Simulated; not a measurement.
Take the following structure.

```
CELL_PARAMETERS angstrom
4.91497 0.00000 0.00000
0.00000 4.81670 0.00000
-0.96602 0.00000 5.34441
ATOMIC_POSITIONS crystal
Fe 0.00000 0.44525 0.25000
Fe 0.00000 0.55475 0.75000
N 0.73104 0.70838 0.10397
N 0.26896 0.70838 0.39603
N 0.26896 0.29162 0.89603
N 0.73104 0.29162 0.60397
Fe 0.50000 0.94525 0.25000
Fe 0.50000 0.05475 0.75000
N 0.23104 0.20838 0.10397
N 0.76896 0.20838 0.39603
N 0.76896 0.79162 0.89603
N 0.23104 0.79162 0.60397
```

Before looking at a picture, describe the arrangement of atoms.

Its composition is FeN₂. Its lattice is base-centred monoclinic, its space group C2/c (No. 15). The cell comprises 4 formula units: 4 Fe, 8 N. Each Fe has four N at 1.88 to 1.90 Å. N is coordinated by two Fe and one N in a distorted trigonal planar arrangement (1.88 to 1.90 Å to Fe, 1.24 Å to N). Some metal-metal contacts may not be counted. The bonds build a three-dimensional framework.

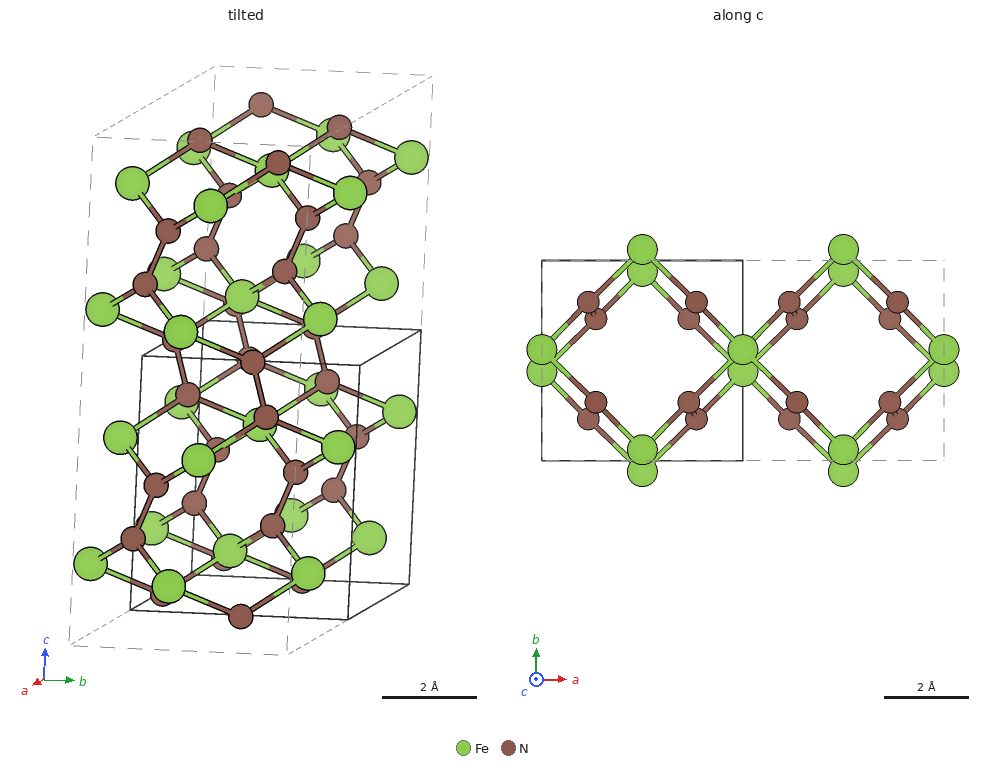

The image is a ball-and-stick drawing of a crystal, viewed slightly off an axis and along the c axis. A block of 2×1×2 cells is shown, with one conventional unit cell in solid outline. Colours: iron green, nitrogen brown.

Origin of the cell: a measured structure from the Crystallography Open Database, with elements exchanged, so it need not be a known form of the compound. The geometry comes from a coarse first relaxation with DFT PBEsol, scalar-relativistic, plane waves, PAW.

Time and hardware: the PBEsol cell relaxation behind this (6 atoms in its input) took 5.5 min of wall time on one thread of Arm Neoverse V2, with a peak memory of 0.45 GiB. Launch command: `dft run input.yaml --threads 1 --pin off --max-ram 2560MiB --backend cpu --events-out ev --progress --plain --runs-dir out`. The host was shared, so the time is rough. The program was a development build.
